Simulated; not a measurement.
TiZn$_{3}$: several calculations on one system

### Vibrations

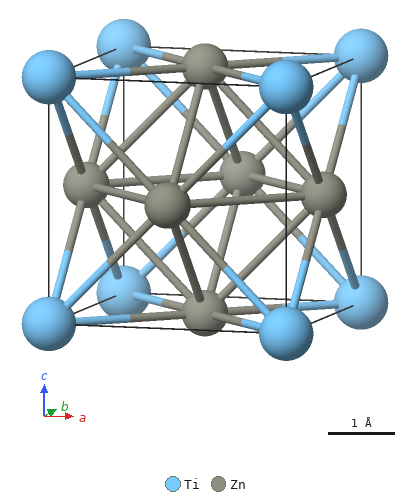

Normal modes of a crystal of TiZn3, space group Pm-3m (No. 221), at the zone centre. A ball-and-stick model of the cell of the calculation, seen slightly off an axis.

The calculation used DFT LDA, scalar-relativistic, plane waves, PAW. Settings: plane-wave cutoff 420 eV; k-point mesh 12 × 12 × 12; occupations fermi dirac; smearing width 0.15 eV; no spin polarisation.

The frequencies depend somewhat on the k-mesh and the smearing.

Q: Which optical modes does it have, at what frequencies, and is it stable there?

A: The calculation's cell holds 4 atoms, so there are 9 optical modes, in 3 levels. The optical modes span T₂u + 2T₁u. No level is unstable.

```csv
level,symmetry,frequency (cm⁻¹),activity
1,T₂u,148,silent
2,T₁u,155,infrared-active
3,T₁u,273,infrared-active
```

In this calculation the crystal has no gap, so free carriers would screen its infrared response.

The displacement patterns (one member of each degenerate set):

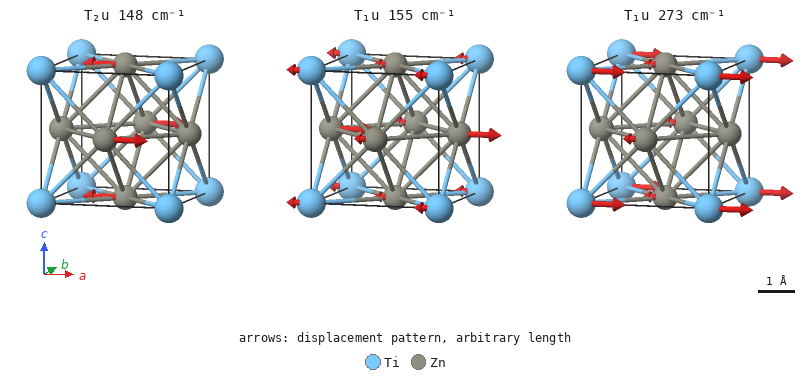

### Vibrations

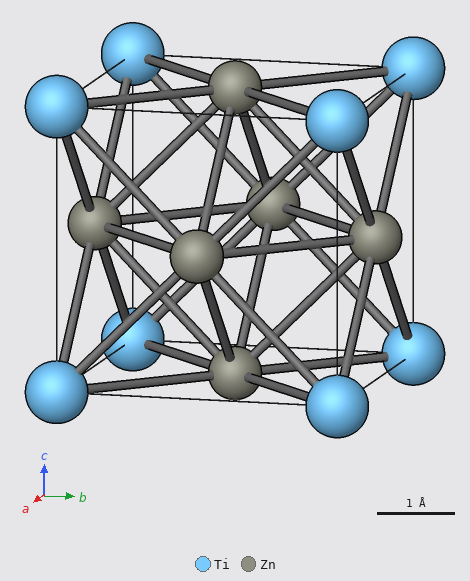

Phonons of a crystal of TiZn3 at 0.98 times its rest volume, space group Pm-3m (No. 221), at the zone centre. The picture is a ball-and-stick view of the cell of the calculation, seen slightly off an axis.

Method: DFT LDA, scalar-relativistic, plane waves, PAW. Settings: plane-wave cutoff 420 eV; k-point mesh 12 × 12 × 12; occupations fermi dirac; smearing width 0.15 eV; no spin polarisation.

The frequencies depend somewhat on the k-mesh and the smearing.

Question: Give the spectrum at this point.

Answer: The calculation's cell holds 4 atoms, so there are 9 optical modes, in 3 levels. The optical modes span T₂u + 2T₁u. No level is unstable.

```csv
level,symmetry,frequency (cm⁻¹),activity
1,T₂u,154,silent
2,T₁u,161,infrared-active
3,T₁u,283,infrared-active
```

In this calculation the crystal has no gap, so free carriers would screen its infrared response.

The modes drawn as arrows (one member of each degenerate set):

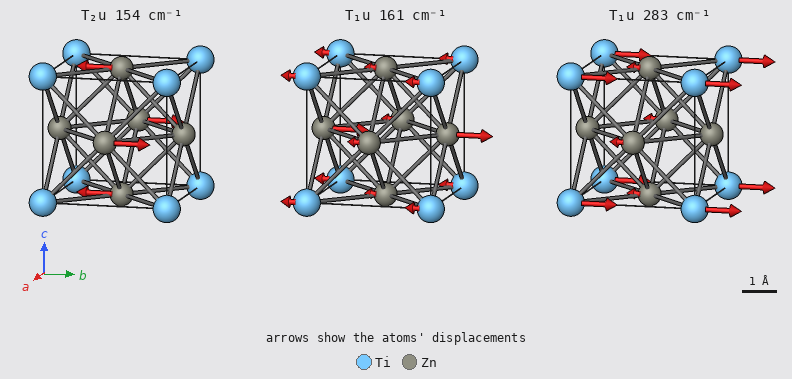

### Softest mode

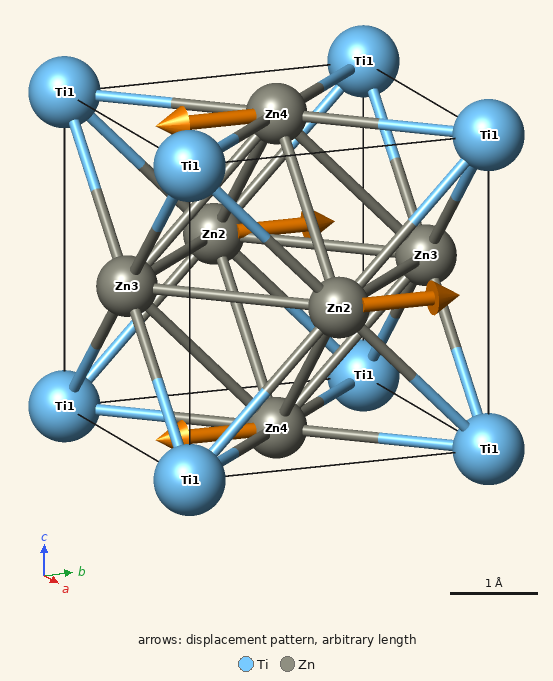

The lowest optical mode of solid TiZn$_{3}$ relaxed at 8 GPa, space group Pm-3m (No. 221), at the zone centre. The orange arrows are the displacements of the atoms (eigenvector over the root of the mass), of arbitrary overall length and sign. The picture is a ball-and-stick view of the cell of the calculation, seen slightly off an axis.

These are results of an electronic-structure code, DFT LDA, scalar-relativistic, plane waves, PAW, not measurements.

Input file:
```yaml
crystal:
  lattice:
    - [3.7378026708, 0.0, 0.0]
    - [0.0, 3.7378026708, 0.0]
    - [0.0, 0.0, 3.7378026708]
  atoms:
    - { symbol: Ti, position: [0.0, 0.0, 0.0] }
    - { symbol: Zn, position: [0.0, 0.5, 0.5] }
    - { symbol: Zn, position: [0.5, 0.0, 0.5] }
    - { symbol: Zn, position: [0.5, 0.5, 0.0] }
basis:
  ecutwfc: 420
kpoints:
  mp_grid: { grid: [12, 12, 12] }
hamiltonian:
  xc: lda
scf:
  occupations: { method: fermi_dirac, width: 0.15 }
output:
  eigenvalues: true
phonons:
  method: dfpt
  eigenvectors: true
```

Command:
```bash
dft run input.yaml --threads 1 --pin off --max-ram 3072MiB --backend cpu --events-out ev --progress --plain --runs-dir out
```

The frequencies depend somewhat on the k-mesh and the smearing.

Is the structure stable against all modes at this point?

Answer. Yes: this softest mode has a real frequency, and so have all others here. That speaks for this wave vector alone: the rest of the zone isn't judged here. This is the T₂u mode (triply degenerate; one member of the set is drawn) at 165 cm⁻¹, the lowest optical level, silent by symmetry (neither infrared- nor Raman-active). The Ti atoms stay at rest; atoms of one kind move against one another, with no net shift of their sublattice.

### Softest mode

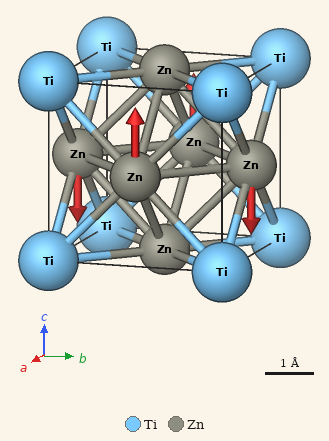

The lowest optical mode of crystalline TiZn$_{3}$ at 1.02 times its rest volume, space group Pm-3m (No. 221), at the zone centre. The red arrows are the displacements of the atoms (eigenvector over the root of the mass), of arbitrary overall length and sign. A ball-and-stick model of the cell of the calculation, seen slightly off an axis.

These are results of DFT LDA, scalar-relativistic, plane waves, PAW, not measurements. Set-up: plane-wave cutoff 420 eV; k-point mesh 12 × 12 × 12; occupations fermi dirac; smearing width 0.15 eV; no spin polarisation.

The frequencies depend somewhat on the k-mesh and the smearing.

Is the structure stable against all modes at this point?

Answer. Yes: this softest mode has a real frequency, and so have all others here. That speaks for this wave vector alone: the rest of the zone isn't judged here. This is the T₂u mode (triply degenerate; one member of the set is drawn) at 142 cm⁻¹, the lowest optical level, silent by symmetry (neither infrared- nor Raman-active). The Ti atoms stay at rest; atoms of one kind move against one another, with no net shift of their sublattice.

Timing: 4 timed runs behind this (LDA phonon) took 3.9 to 4.8 min of wall time each, on one thread of Arm Neoverse V1. The hosts were shared, and the program was a development build.
